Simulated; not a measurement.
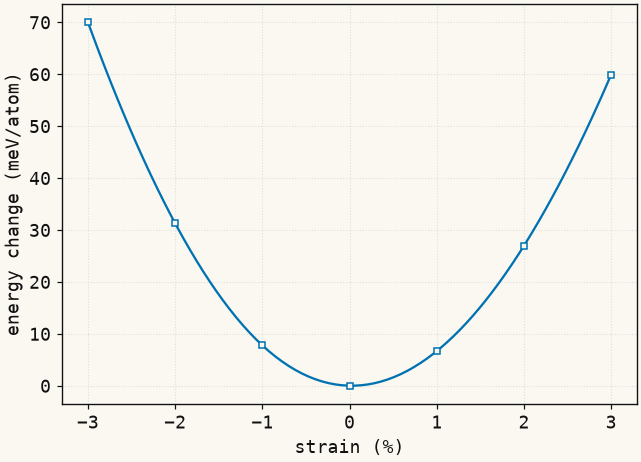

The picture above shows the energy change against strain.

Calculation: energy, stress and cell of a relaxed crystal along a series of strains, atoms and what the cell freedom names relaxed within the symmetry; stress is positive in compression; plane waves with PAW datasets, Γ-centred k mesh; energies extrapolated to zero smearing. Level: PBEsol, collinear spin. The state reached is ferromagnetic.

> For which of these solids was it computed?
A. MnGa, P4/mmm (No. 123), 12.8 Å³/atom, strain kind uniaxial a
B. MnPt, P4/mmm (No. 123), 14.4 Å³/atom, strain kind isotropic
C. FeNi, P4/mmm (No. 123), 10.8 Å³/atom, strain kind biaxial ab

B, MnPt: energy change from 0.00 meV/atom to 69.96 meV/atom. The others give: MnGa, energy change from 0.00 meV/atom to 9.23 meV/atom; FeNi, energy change from 0.00 meV/atom to 19.34 meV/atom.

Wall times with 2 atoms in the input: PBEsol single point (9 runs), 25 to 42 s each; PBEsol cell relaxation (11 runs), 44 s to 2 min each. They ran on one thread (processor not recorded). The times give a sense of scale, and aren't a controlled comparison. The program was a development build.
